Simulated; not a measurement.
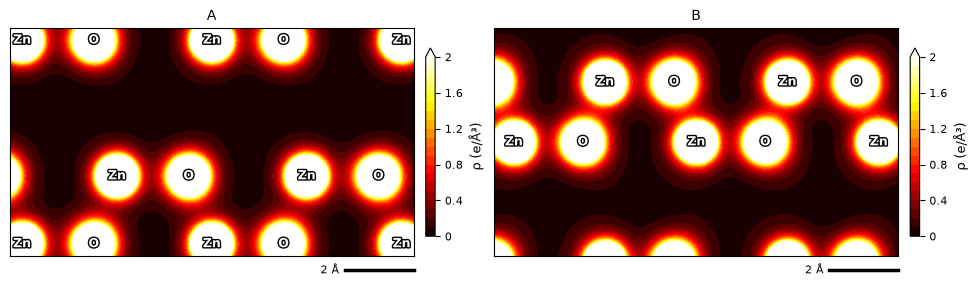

ZnO. The valence charge density (pseudo) of two cells that differ in size and shape, on the (110) plane of each (indices in the axes of the calculation cell), at one length scale and on one colour scale; one has 10.4 and the other 13.9 Å³ an atom.

Space group P6₃mc.

The calculation used an electronic-structure code, DFT PBE, scalar-relativistic, plane waves, PAW.

Core electrons are frozen (PAW), and the valence fields are smoothed inside the atomic spheres.

### Which is the denser cell? Describe the effect of the change.

Panel B is the smaller cell, by 25 % in volume. From the larger cell to the smaller, the shortest Zn–O contact goes from 2.08 to 1.86 Å, and the density at its midpoint from 0.48 to 0.78 e/Å³, the ELF there from 0.25 to 0.30; the pressure goes from −12 to 33 GPa; the Kohn–Sham gap goes from 0.56 eV to 0.76 eV.

Run times: of two timed runs behind this (PBE single point; inputs of 4 atoms), the shorter took 5.6 s of wall time and the longer 6.2 s, on 2 threads of Arm Neoverse V1. The hosts were shared with other jobs. The program was a development build.
